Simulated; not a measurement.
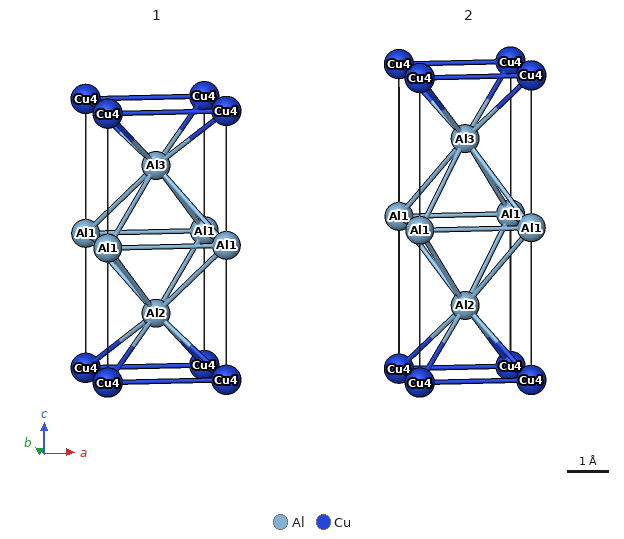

Two geometries of crystalline Al₃Cu (set up in P4/mmm), drawn at one scale. One is the start of a relaxation, the other its converged end. A ball-and-stick model of the cell of the calculation, seen slightly off an axis.

The calculation used an electronic-structure code, DFT r2SCAN, scalar-relativistic, plane waves, PAW. Set-up: plane-wave cutoff 500 eV; k-point mesh 4 × 4 × 2; occupations gaussian; smearing width 0.1 eV; no spin polarisation; cell and atoms relaxed; force threshold 0.01 eV/Å; at most 60 steps.

Question: Which one is relaxed?

Answer: Structure 1 is the relaxed one. Case: relaxed kmesh: [4, 4, 2] Gamma-centred. After 8 accepted moves (10 points after the start) the energy has fallen by 0.215 eV per cell of the calculation. Largest force component: 0.41 eV/Å at the start, 0.0055 eV/Å at the end. The pressure goes from 0.56 to 0.02 GPa. The line search rejected the trial step at point 5 of the run, counted from 0. At 1 point the geometry stayed and the basis and grid were re-selected for the new cell (energy shift of 0.4 meV per cell of the calculation at most each time). The largest moves relative to the cell, 0.005 Å, are those of Al2 and Al3. Al3 goes along +c. Cu stays in place. The drawn cell changes as follows: a = b 2.778 → 2.953 Å (+6.3 %), c 7.513 → 6.633 Å (−11.7 %); the volume changes by −0.3 %. Near-neighbour distances that change, for instance: Al2–Al3 3.398 → 2.989 Å, Al1–Al1 2.778 → 2.953 Å, Cu4–Cu4 2.778 → 2.953 Å, Al1–Al2 2.845 → 2.771 Å. The space group stays P4/mmm (No. 123). The run took 93 s on 1 thread of Intel(R) Xeon(R) Processor @ 2.50GHz (Skylake/Cascade Lake), on a shared host, peak memory 0.5 GiB.

Limits of the set-up: the k-point mesh may be coarse for a cell with partly filled bands.
